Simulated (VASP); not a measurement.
# PtSe$_{2}$: 7 runs along one coordinate

System: PtSe$_{2}$ (P-3m1, 3 atoms in the cell).
Method: Kohn-Sham DFT of a periodic cell, PBE, VASP PAW PBE potentials, recommended, no spin polarisation (VASP 6.6.1).

The 7 runs differ only in the geometry, by an even scaling of the cell at fixed fractional positions. The structure derives from an entry of the Crystallography Open Database.

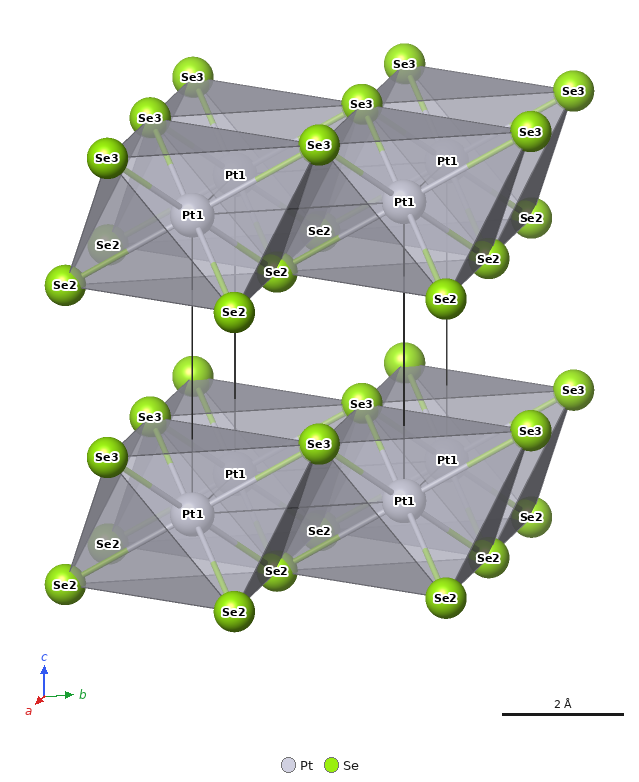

Figure 1. The structure of run 4 (polyhedral view of the cell of the calculation, seen slightly off an axis; polyhedra are completed across the faces of the cell; atoms are numbered from 1 in the order of the input).

**INCAR of run 4**
```
PREC = Accurate ; ENCUT = 520
EDIFF = 1E-7 ; ISMEAR = -1
SIGMA = 0.05 ; LREAL = F
LASPH = T ; NELM = 100
ALGO = Normal ; ISIF = 2
LWAVE = F ; LCHARG = F
GGA = PE ; NBANDS = 18
```

**KPOINTS of run 4**
```
Automatic mesh
0
Gamma
  8 8 5
```

**POSCAR of run 4**
```
PtSe2
1.0
    3.7240000000      0.0000000000      0.0000000000
   -1.8620000000      3.2250786037      0.0000000000
    0.0000000000      0.0000000000      5.0620000000
Pt Se
1 2
Direct
    0.0000000000      0.0000000000      0.0000000000
    0.6666666667      0.3333333333      0.7500000000
    0.3333333333      0.6666666667      0.2500000000
```

Command:
```bash
cat potpaw_PBE.64/Pt/POTCAR potpaw_PBE.64/Se/POTCAR > POTCAR
mpirun -np 1 vasp_std > vasp.out
```

Run 3 has the same physical settings and fractional positions; its lattice vectors (Å) are:
```
   3.699006    0.000000    0.000000
  -1.849503    3.203433    0.000000
   0.000000    0.000000    5.028026
```

**Results, with one run withheld**

| run | volume per atom (Å³) | free energy per atom, from the lowest run given (meV) | pressure (GPa) |
| --- | --- | --- | --- |
| 1 | 19.049 | 118.78 | 17.75 |
| 2 | 19.455 | 78.79 | 13.87 |
| 3 | 19.860 | ? | ? |
| 4 | 20.265 | 25.71 | 7.30 |
| 5 | 20.671 | 10.74 | 4.52 |
| 6 | 21.076 | 2.41 | 2.05 |
| 7 | 21.481 | 0.00 | −0.17 |

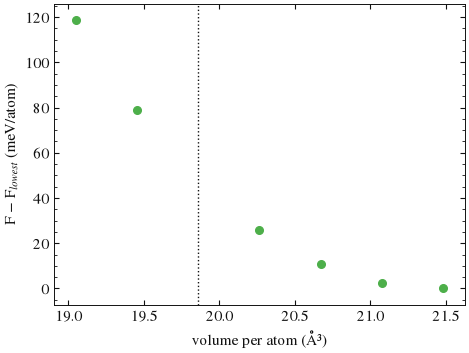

Figure 2. Free energy per atom of the runs given; the dotted line marks run 3.

Estimate the energy of run 3 from the others.

A cubic polynomial in V^(−2/3) (the Birch–Murnaghan form), fitted to the 6 runs given, misses them by at most 0.03 meV per atom. With x = V^(−2/3) − 0.13437 Å⁻², it reads F = 24.056 + 9997.3 x + 1.0534e+06 x² + 3.0993e+06 x³ (meV per atom). At run 3 it gives 48.12 meV per atom, and the run itself gives 48.11. The slope of the fit gives a pressure −dF/dV of 10.43 GPa there, and the run prints 10.40 GPa. The fit has its minimum at 21.453 Å³ per atom, where V d²F/dV² gives 112 GPa. Cell shape and fractional positions are held, so this is the stiffness under even scaling; the relaxed bulk modulus wasn't computed and can be far lower in a crystal of layers, chains or molecules like this one.

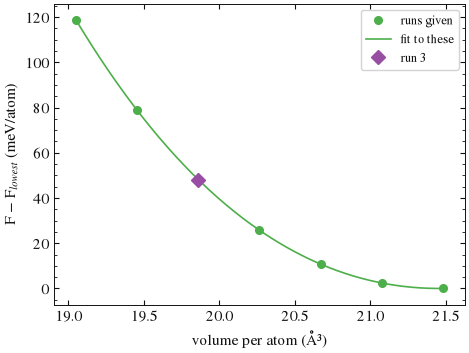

Figure 3. The fit and the withheld run.

**OSZICAR and lines of OUTCAR (run 3)**
```
N       E                     dE             d eps       ncg     rms          rms(c)
DAV:   1     0.112144396678E+03    0.11214E+03   -0.10107E+04  1448   0.108E+03
DAV:   2    -0.982753664980E+01   -0.12197E+03   -0.11804E+03  1728   0.216E+02
DAV:   3    -0.148781920620E+02   -0.50507E+01   -0.50095E+01  1818   0.435E+01
DAV:   4    -0.149160804941E+02   -0.37888E-01   -0.37867E-01  1706   0.401E+00
DAV:   5    -0.149164797538E+02   -0.39926E-03   -0.39925E-03  1764   0.410E-01    0.137E+01
DAV:   6    -0.143185274516E+02    0.59795E+00   -0.40091E+00  1504   0.184E+01    0.825E+00
DAV:   7    -0.141430831445E+02    0.17544E+00   -0.79177E-01  1490   0.865E+00    0.413E+00
DAV:   8    -0.141223266325E+02    0.20757E-01   -0.42917E-02  1570   0.168E+00    0.818E-01
DAV:   9    -0.141208297091E+02    0.14969E-02   -0.61816E-03  1698   0.724E-01    0.160E-01
DAV:  10    -0.141210180536E+02   -0.18834E-03   -0.82284E-04  1676   0.201E-01    0.459E-02
DAV:  11    -0.141210216378E+02   -0.35841E-05   -0.46118E-05  1826   0.650E-02    0.232E-02
DAV:  12    -0.141210236321E+02   -0.19943E-05   -0.99121E-06  1546   0.218E-02    0.282E-03
DAV:  13    -0.141210241892E+02   -0.55717E-06   -0.60467E-07  1918   0.504E-03    0.195E-03
DAV:  14    -0.141210242559E+02   -0.66703E-07   -0.13264E-07  1278   0.268E-03
   1 F= -.14121024E+02 E0= -.14118252E+02  d E =-.554451E-02
[... from OUTCAR:]
  free energy    TOTEN  =       -14.12102426 eV
  energy without entropy =      -14.11547974  energy(sigma->0) =      -14.11825200
 E-fermi :   6.8760     XC(G=0): -10.7325     alpha+bet :-11.4132
  free  energy   TOTEN  =       -14.1210242559 eV
  energy  without entropy=      -14.1154797442  energy(sigma->0) =      -14.11825200
```

Notes: Spin–orbit coupling is left out, which matters for Pt.

Wall times with 3 atoms in the input: PBE single point, 34 s; PBE equation of state (6 runs), 34 to 39 s each. They ran on one MPI rank of Intel Xeon Platinum 8488C (Sapphire Rapids). Each time covers all that its run computed. The hosts were shared, so the times are rough.
